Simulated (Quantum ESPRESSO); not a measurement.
System: CsSnBr₃ (space group Pm-3m).

Method: plane-wave DFT, no spin polarisation; energies at scaled volumes of the given cell, shape and fractions fixed, counted from the fit's minimum, third-order Birch-Murnaghan fit (Quantum ESPRESSO 7.5). All runs: no spin polarisation.

- k mesh: 5×5×5
- occupations: Fermi–Dirac
- smearing width: 0.05 eV

Settings that differ: PBEsol: density cutoff 7400 eV, wave cutoff 925 eV, potentials GBRV-1.5-PBEsol; PBE: density cutoff 6530 eV, wave cutoff 816 eV, potentials SSSP-1.3-efficiency-PBE.

Predict the energy against volume, with one curve for each functional. The cases: PBEsol; PBE.

The fitted equilibrium volumes, smallest first, are PBEsol 38.073, PBE 40.831 Å³/atom. The fitted bulk moduli, smallest first, are PBE 19.2, PBEsol 22.3 GPa.

PBEsol:
| volume (Å³/atom) | energy (meV/atom) |
| --- | --- |
| 37.43 | 0.79 |
| 38.22 | 0.04 |
| 39.02 | 1.56 |
| 39.81 | 5.10 |
| 40.61 | 10.44 |
| 41.41 | 17.37 |
| 42.20 | 25.71 |

PBE:
| volume (Å³/atom) | energy (meV/atom) |
| --- | --- |
| 37.43 | 19.97 |
| 38.22 | 11.28 |
| 39.02 | 5.24 |
| 39.81 | 1.59 |
| 40.61 | 0.07 |
| 41.41 | 0.48 |
| 42.20 | 2.60 |

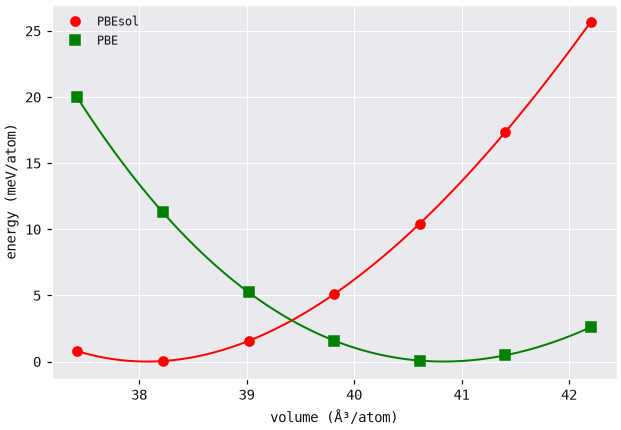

Wall-clock times with 5 atoms in the input: PBE single point (7 runs), 59 to 71 s each; PBEsol single point (7 runs), 88 s to 2 min each; PBE equation of state, 7.7 min; PBEsol equation of state, 12 min. They ran on 2 MPI ranks of AMD EPYC 7R43 (Zen 3). The times give a sense of scale, and aren't a controlled comparison. The hosts were shared with other jobs, which can slow a run.
